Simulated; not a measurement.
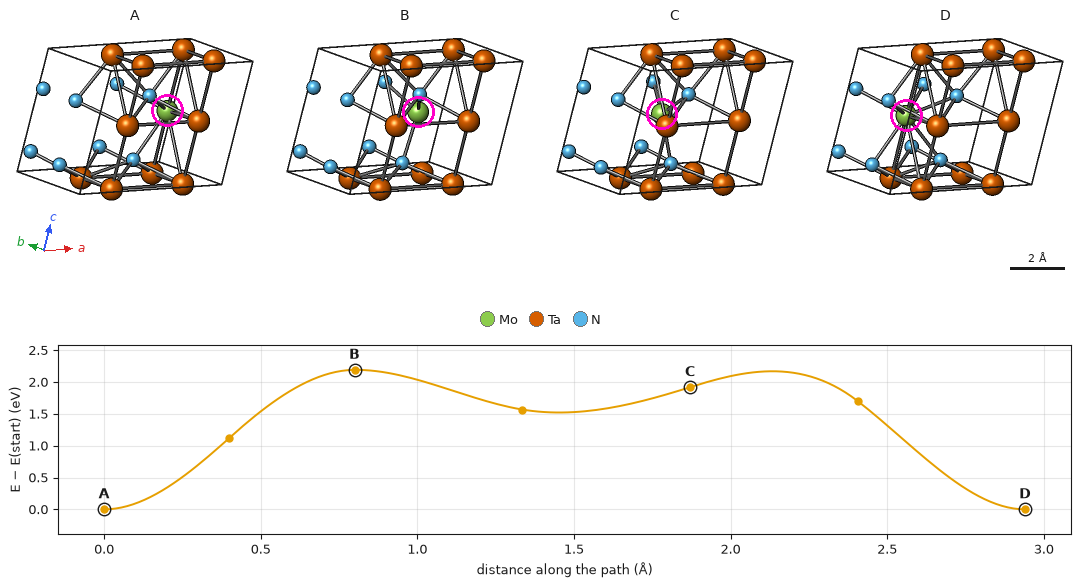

A search for the minimum-energy path of a defect cell of composition Ta6MoN8 (15 atoms in the cell) by the nudged elastic band. Images are numbered from 0 (start) to 6 (end). Frames A to D are images 0, 2, 4, 6. The picture is a ball-and-stick view of the simulation cell (origin moved), seen slightly off an axis. The moving atom is ringed, with any periodic copies. Bonds to atoms that aren't drawn are left out.

The calculation used DFT PBE, scalar-relativistic, plane waves, PAW. Run with plane-wave cutoff 420 eV; k-point mesh 4 × 5 × 5; Gaussian smearing 0.1 eV; 5 movable images; climbing image.

> Describe the mechanism and the energy profile.

The path has more than one stage, and so few images may leave a stage unresolved. The Mo atom travels furthest, 2.90 Å from end to end, along −a, on a straight line. At the highest image its nearest neighbour (N) is 2.00 Å away, against 2.25 Å at the start, and the surrounding atoms stand up to 0.12 Å off the mean of their end positions. The two ends have the same energy, and the highest point, image 2, lies 2.19 eV above the start. The profile has 2 maxima (images 2, 4) with a dip at image 3 (+1.57 eV), so the process runs in steps. The band converged in 7 iterations. The largest component of the band force went from 6.4 to 0.046 eV/Å. The climbing image converged on the top of the path. Its curvatures weren't checked.

Limits of the set-up: the periodic images lie only 5.8 Å apart, so the values are limited by the cell's size.

Cost: 9.7 min on 4 threads of Intel(R) Xeon(R) CPU @ 2.60GHz (Ice Lake), with other jobs on the host, peak memory 2.6 GiB.
